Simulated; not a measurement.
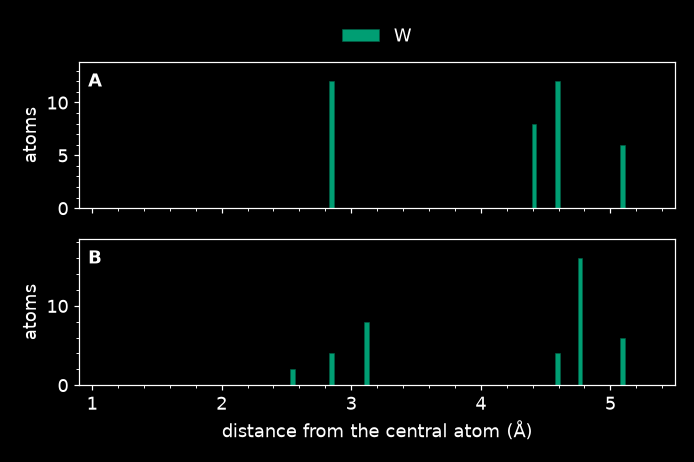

Neighbour shells computed from the structure of W: each bar gives the number of atoms of one element at one distance (within 0.03 Å) from a central atom. Structure used: coordinates from a relaxation with DFT, revPBE, plane waves (420 eV) with PAW, scalar-relativistic.

```
a = 5.093 Å, b = 5.093 Å, c = 5.093 Å, α = 90.00°, β = 90.00°, γ = 90.00°
W1  0.0000  0.0000  0.0000
W2  0.5000  0.5000  0.5000
W3  0.0000  0.5000  0.2500
W4  0.0000  0.5000  0.7500
W5  0.2500  0.0000  0.5000
W6  0.7500  0.0000  0.5000
W7  0.5000  0.7500  0.0000
W8  0.5000  0.2500  0.0000
```

Q: Which atom of the list is the centre of each panel?

A: panel A: W1 (or an equivalent site: W2); panel B: W3 (or an equivalent site: W4, W5, W6, W7, W8).

Q: Read off the nearest shells (six at most) of each panel.

A: Panel A: 12 W at 2.85 Å, 8 W at 4.41 Å, 12 W at 4.59 Å, 6 W at 5.09 Å
Panel B: 2 W at 2.55 Å, 4 W at 2.85 Å, 8 W at 3.12 Å, 4 W at 4.59 Å, 16 W at 4.76 Å, 6 W at 5.09 Å

The revPBE relaxation behind this (8 atoms in its input) took 5.2 s of wall time on 4 threads of Intel Xeon 6975P-C (Granite Rapids), with a peak memory of 0.6 GiB. The host was shared, and the program was a development build.
